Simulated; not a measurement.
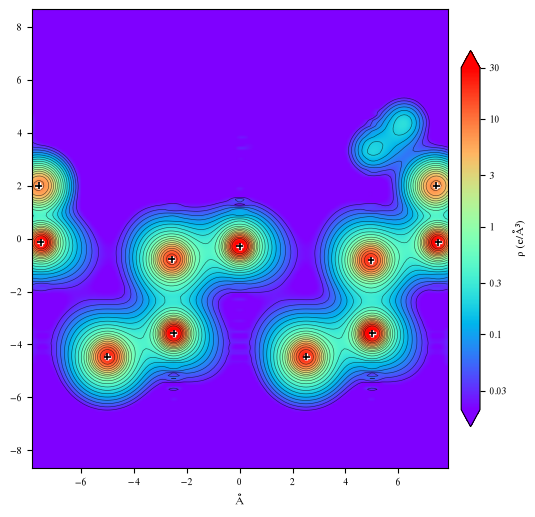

The valence pseudo-density on a plane through atoms (crosses mark nuclei in the plane).

All numbers below come from DFT PBE+D3(BJ), scalar-relativistic, plane waves, PAW.

Candidates:
A. GaSb (slab), a = 8.67 Å, b = 8.67 Å, c = 25.67 Å, α = 90.00°, β = 90.00°, γ = 120.00°. 
B. Ga8Sb8H6C2SO (slab), a = 8.67 Å, b = 8.67 Å, c = 25.67 Å, α = 90.00°, β = 90.00°, γ = 120.00°. 

Question: Which candidate gave the map?

Answer: Candidate B: Ga8Sb8H6C2SO on the (110) plane of the calculation cell, a cut from vacuum to vacuum, which holds Sb, Ga and O. Ga–O (2.15 Å): the density is about 0.43 e/Å³ at the midpoint.

Of two timed runs behind this (PBE+D3(BJ) single point), the shorter needed 48 s of wall time and the longer 67 s, on 4 threads of Arm Neoverse V1. Shared hosts; development build.
